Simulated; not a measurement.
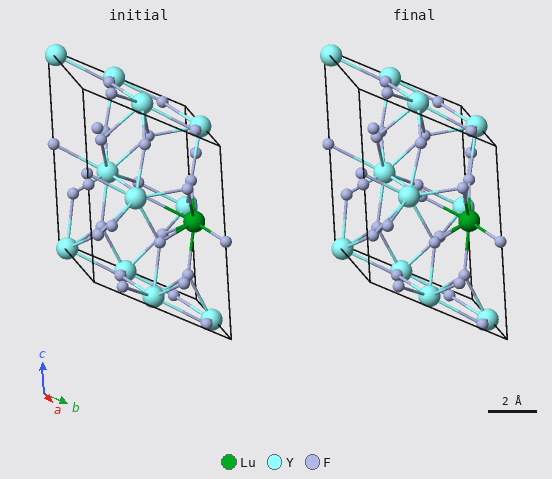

The structure of a defect cell of composition Y7LuF24 (cell charge −1) before (left) and after (right) a relaxation, at one scale.

A ball-and-stick model of the cell of the calculation (origin shifted), seen slightly off an axis.

Computed with an electronic-structure code, DFT PBEsol, scalar-relativistic, plane waves, PAW. Settings: plane-wave cutoff 420 eV; k-point mesh 2 × 2 × 2; occupations gaussian; smearing width 0.02 eV; mesh shifted by (0.5, 0.5, 0.5); collinear spin; atoms relaxed in a fixed cell; force threshold 0.03 eV/Å; at most 40 steps.

Question: Describe what moved and what it gained.

Answer: After 14 accepted moves (19 points after the start) the energy has fallen by 0.223 eV per cell of the calculation. Largest force component: 0.34 eV/Å at the start, 0.028 eV/Å at the end. The line search rejected the trial steps at points 4, 8, 13, 15 of the run, counted from 0. 1 step only repeated the SCF at the same geometry. An F atom moves most: 0.31 Å roughly along +b. By element the largest moves are F 0.31 Å, Y 0.22 Å, Lu 0.07 Å. The cell doesn't change. Among the contacts that change: F–Y 2.507 → 3.009 Å, F–Lu 2.563 → 2.240 Å, Y–Y 3.575 → 3.776 Å, F–Y 2.285 → 2.398 Å. Among the angles between lasting bonds that change: Y–F–Y 132.7° → 115.9°, Y–F–Y 131.7° → 143.5°, Lu–F–Y 132.0° → 143.5°. The run took 5.6 min on 8 threads of Arm Neoverse V2 (shared host), peak memory 2.5 GiB.

Limits of the set-up: the periodic images lie only 7.7 Å apart, so the values are limited by the cell's size; the cell is charged, on a uniform background, and energies carry no finite-size correction.
